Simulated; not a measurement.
**Single-point calculation, with input and output: HfS**

The run: single-point calculation of HfS (2 atoms in the cell). Method and program: DFT, PBE, plane waves, PAW.

The structure derives from a Materials Project entry.

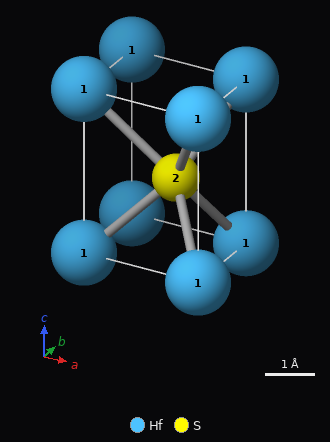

Fig. 1: The structure as given in the input (ball-and-stick view of the cell of the calculation, seen slightly off an axis; atoms are numbered from 1 in the order of the input).

### Input file
```yaml
crystal:
  lattice:
    - [3.3987719, 0.0, 0.0]
    - [-1.69938595, 2.9434228071, 0.0]
    - [0.0, 0.0, 3.451284635]
  atoms:
    - { symbol: Hf, position: [0.0, 0.0, 0.0] }
    - { symbol: S, position: [0.6666666667, 0.3333333333, 0.5] }
basis:
  ecutwfc: 420
kpoints:
  mp_grid: { grid: [12, 12, 12] }
hamiltonian:
  xc: pbe
scf:
  occupations: { method: fermi_dirac, width: 0.15 }
  max_iter: 100
output:
  forces: true
  eigenvalues: true
  stress: true
magnetization:
  spin_polarized: [1, 2]
```

Hardware: 1 thread of Arm Neoverse V2, 24 GiB of memory available, shared host.

Run as:
```bash
dft run input.yaml --threads 1 --pin off --max-ram 3072MiB --backend cpu --events-out ev --progress --plain --runs-dir out
```

### Output
```
Error: YAML parse error: error: line 23 column 19: expected string scalar
  --> <input>:23:19
   |
21 |   stress: true
22 | magnetization:
23 |   spin_polarized: [1, 2]
   |                   ^ expected string scalar
```

### Outcome

| quantity | value |
| --- | --- |
| outcome | refused by the program |
| space group (tolerance 0.01 Å) | P-6m2 (187) |

### Diagnosis

This input holds a deliberate fault: a value of the wrong type (`magnetization.spin_polarized`). The program refused the input: “YAML parse error: error: line 23 column 19: expected string scalar --> <input>:23:19 | 21 | stress: true 22 | magnetization: 23 | spin_polarized: [1, 2] | ^ expected string scalar” Results for this metal are sensitive to the k-point mesh.

Timing: the run behind this (2 atoms in its input) lasted 0.02 s of wall time on one thread of Arm Neoverse V2. The machine was shared, and the program was a development build.
